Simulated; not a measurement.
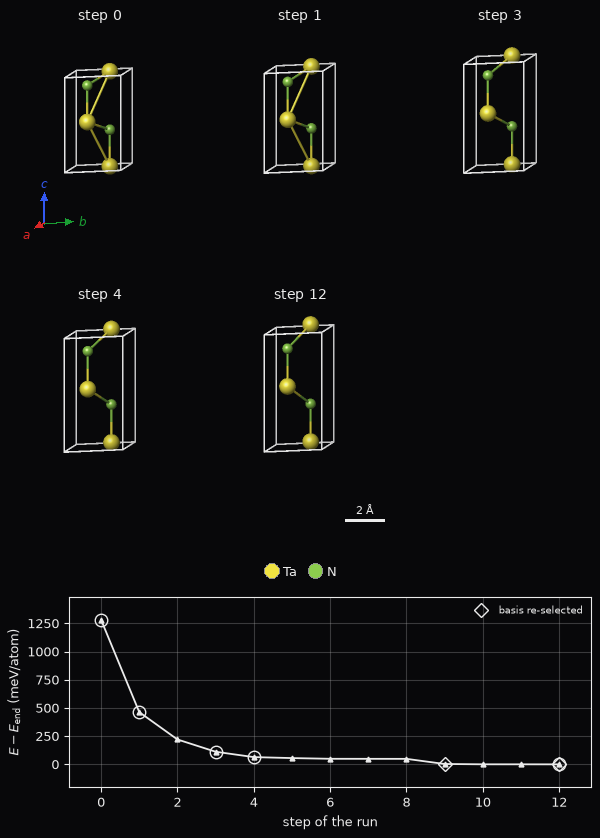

Frames of a relaxation of solid TaN (set up in P6_3mc) (coarse preliminary run), marked on the history of the run. A ball-and-stick model of the cell of the calculation, seen slightly off an axis.

Computed with DFT PBE+D3(BJ), scalar-relativistic, plane waves, PAW.

The input:
```yaml
crystal:
  lattice:
    - [3.0500010905, 0.0, 0.0]
    - [-1.5250005453, 2.641378426, 0.0]
    - [0.0, 0.0, 4.94]
  atoms:
    - { symbol: Ta, position: [0.3333333333, 0.6666666667, 0.0] }
    - { symbol: Ta, position: [0.6666666667, 0.3333333333, 0.5] }
    - { symbol: "N", position: [0.3333333333, 0.6666666667, 0.385] }
    - { symbol: "N", position: [0.6666666667, 0.3333333333, 0.885] }
basis:
  ecutwfc: 420
kpoints:
  mp_grid: { grid: [6, 6, 4] }
hamiltonian:
  xc: pbe
  dispersion: d3bj
scf:
  occupations: { method: gaussian, width: 0.1 }
output:
  forces: true
  stress: true
  eigenvalues: true
relax:
  adjacent_minimum: "off"
  f_tol: 0.05
  max_steps: 80
  cell: { stress_tol: 0.5 }
```

Launched with:
```bash
dft run input.yaml --threads 4 --pin off --max-ram 10240MiB --backend cpu --events-out ev --progress --plain --runs-dir out
```

> Describe the path.

Over 10 accepted moves (12 points after the start) the energy falls by 1281 meV per atom. Largest force component: 2.2 eV/Å at the start, 0.00029 eV/Å at the end. The pressure goes from 129.26 to 0.10 GPa. The SCF was repeated twice at an unchanged geometry on a basis and grid sized afresh for the cell, which shifted the energy by 45.5 meV per atom at most. The largest moves relative to the cell, 0.19 Å, are those of Ta1, Ta2, N3 and N4. Ta1 goes along +c. Largest moves by element: Ta 0.19 Å, N 0.19 Å. Cell: a = b 3.050 → 3.122 Å (+2.4 %), c 4.940 → 6.092 Å (+23.3 %). Volume +29.2 %. Some distances before and after: Ta1–Ta2 3.033 → 3.539 Å, Ta1–N4 1.850 → 2.101 Å, Ta1–Ta1 3.050 → 3.122 Å, Ta1–N3 1.902 → 1.967 Å. Bond angles that change, for instance: Ta2–N3–Ta2 111.0° → 96.0°, Ta1–N3–Ta2 107.9° → 120.9°. The space group stays P6_3mc (No. 186). Energy changes below include the shifts from bases selected anew. From step 0 to 1: Ta and N atoms move most (0.02 Å), volume +15.2 %, energy −818 meV per atom. From step 1 to 3: Ta and N atoms move most (0.08 Å), volume +12.7 %, energy −351 meV per atom. From step 3 to 4: Ta and N atoms move most (0.04 Å), volume +1.2 %, energy −47.6 meV per atom. From step 4 to 12: Ta and N atoms move most (0.04 Å), volume −1.7 %, energy −64.2 meV per atom.

A run of the PBE+D3(BJ) cell relaxation behind this (4 atoms in its input) took 14 s of wall time on 4 threads of Intel Xeon at 2.7 GHz, with a peak memory of 0.41 GiB. The host was shared, and the program was a development build.
